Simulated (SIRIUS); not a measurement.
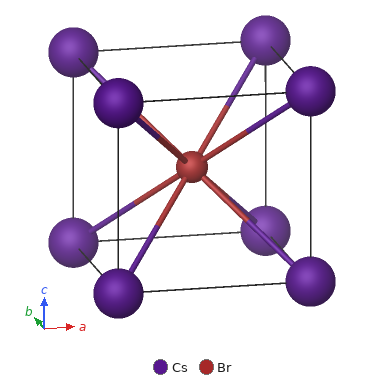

System: CsBr, space group Pm-3m (No. 221). The picture shows the conventional cell.

Starting cell:
```
Cs Br
1.0
     4.32562    0.00000    0.00000
     0.00000    4.32562    0.00000
     0.00000    0.00000    4.32562
Cs Br
1 1
Cartesian
  0.0000 0.0000 0.0000
  2.1628 2.1628 2.1628
```

Computed with SIRIUS 7.12.0: all-electron LAPW DFT, no spin polarisation; energies at scaled volumes of the given cell, shape and fractions fixed, counted from the fit's minimum, third-order Birch-Murnaghan fit. Level: PBE.

- k mesh: 6×6×6
- occupations: Fermi–Dirac
- smearing width: 0.05 eV
- potentials: all electron FP LAPW
- program settings: basis apw+lo standard, gk cutoff 3.54 1/bohr, pw cutoff 20 1/bohr

Describe the result: the energy against volume. The volume takes the values 38.04, 38.85, 39.66, 40.47, 41.28, 42.09, 42.90 Å³/atom.

A third-order Birch–Murnaghan fit gives V0 = 42.24 Å³/atom, B0 = 12.6 GPa and B′ = 4.6. The energy is 20.08 meV/atom at volume 38.04 Å³/atom and 0.39 meV/atom at 42.90 Å³/atom; the lowest computed point is at volume 42.09 Å³/atom (0.02 meV/atom), in a single well.

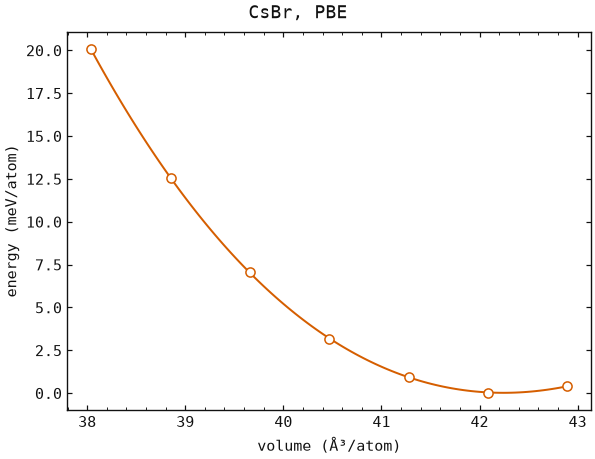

The PBE equation of state behind this (2 atoms in its input) took 9.8 min (wall time) on one thread of Arm Neoverse V1. The host was shared with other jobs, which can slow a run.
